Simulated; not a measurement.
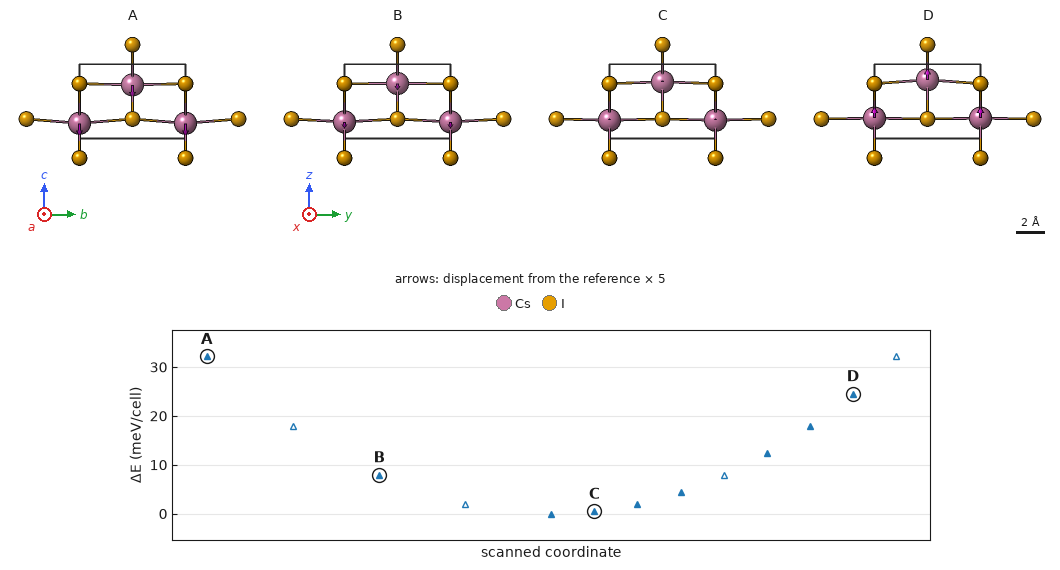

A scan of solid CsI (Pmmn) along one coordinate. Hollow markers are points alike by symmetry, not computed again. Style: ball-and-stick. Shown: the cell of the calculation, along the a axis. Purple arrows: displacements from the reference.

These are results of DFT PBE, scalar-relativistic, plane waves, PAW, not measurements. (plane-wave cutoff 420 eV; k-point mesh 4 × 4 × 4; occupations gaussian; smearing width 0.05 eV; no spin polarisation). Energies (free energies at the smearing named) are counted from the cell as listed in its source, which wasn't relaxed.

### What is being scanned?

The whole Cs sublattice is shifted rigidly, along Cartesian [0 0 1], all else fixed. In the frames the displacement is −0.20 Å (A), −0.10 Å (B), 0.025 Å (C), 0.175 Å (D). Of the computed points the lowest is at the displacement 0.00 Å, 0.0 meV/cell. At the ends of the scan the energy is 32.2 meV/cell (−0.20 Å) and 32.2 meV/cell (0.20 Å). The curvature at zero is about 1.6 eV/Å² per cell. The well is symmetric. At the highest point the shortest interatomic distance is 3.74 Å, against 3.88 Å in the reference. The distortion takes the space group from Pmmn to Pmm2.

Timing: 9 of the runs behind this (PBE single point; inputs of 4 atoms) took 3.7 to 4.7 s of wall time each (median 4.6 s), on one thread (processor not recorded). The program was a development build.
